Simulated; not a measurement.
Given this structure:

```cif
data_structure
_symmetry_space_group_name_H-M 'P 1'
_symmetry_Int_Tables_number 1
_cell_length_a 5.8140
_cell_length_b 5.8140
_cell_length_c 5.9014
_cell_angle_alpha 90.000
_cell_angle_beta 90.000
_cell_angle_gamma 90.000
_cell_volume 199.48
loop_
_atom_site_label
_atom_site_type_symbol
_atom_site_fract_x
_atom_site_fract_y
_atom_site_fract_z
_atom_site_occupancy
Te1 Te 0.50000 0.00000 0.00000 1
Te2 Te 0.00000 0.50000 0.00000 1
Te3 Te 0.00000 0.00000 0.50000 1
Hg1 Hg 0.00000 0.00000 0.00000 1
Te4 Te 0.50000 0.50000 0.50000 1
Hg2 Hg 0.50000 0.50000 0.00000 1
Hg3 Hg 0.50000 0.00000 0.50000 1
Hg4 Hg 0.00000 0.50000 0.50000 1
```

Question: Describe the structure that this file defines.

Answer: The formula is HgTe. Strictly the space group is I4/mmm (No. 139, within 0.01 Å). It is a distorted form of a face-centred cubic structure, space group Fm-3m (No. 225) within 0.25 Å: rock salt (NaCl type). The cell has 8 atoms, namely 4 Hg, 4 Te. The Te atoms are each bonded to six Hg in an octahedral arrangement at 2.91 to 2.95 Å. Around each Hg lie six Te in an octahedral arrangement at 2.91 to 2.95 Å. The bonds build a three-dimensional framework.

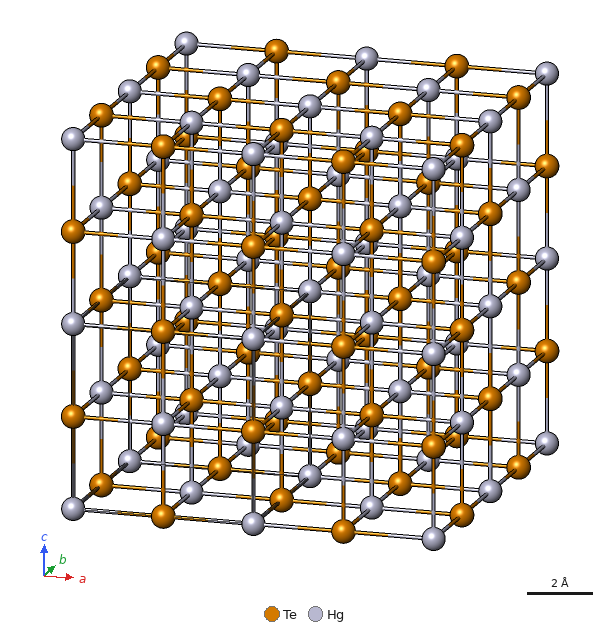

The crystal in a ball-and-stick representation, seen slightly off an axis. Shown are 2×2×2 repeats of the drawn cell (a repeat of the simulation cell), one of them outlined in solid lines. Colours: mercury light grey, tellurium orange.

Origin of the cell: a structure as deposited in the Crystallography Open Database. The cell was then strained or its atoms displaced on purpose. The program was used for an electronic-structure calculation on it.

At this level of theory the run's own cell isn't at rest (compressed, at 10 GPa), so its distances can differ from those at equilibrium, the more so the softer the solid.

Run time: the run behind this (2 atoms in its input) needed 55 s of wall time on one thread of Arm Neoverse V2, with a peak memory of 0.73 GiB. Launch command: `dft run input.yaml --threads 1 --pin off --max-ram 2048MiB --backend cpu --events-out ev --progress --plain --runs-dir out`. The host was shared, and the program was a development build.
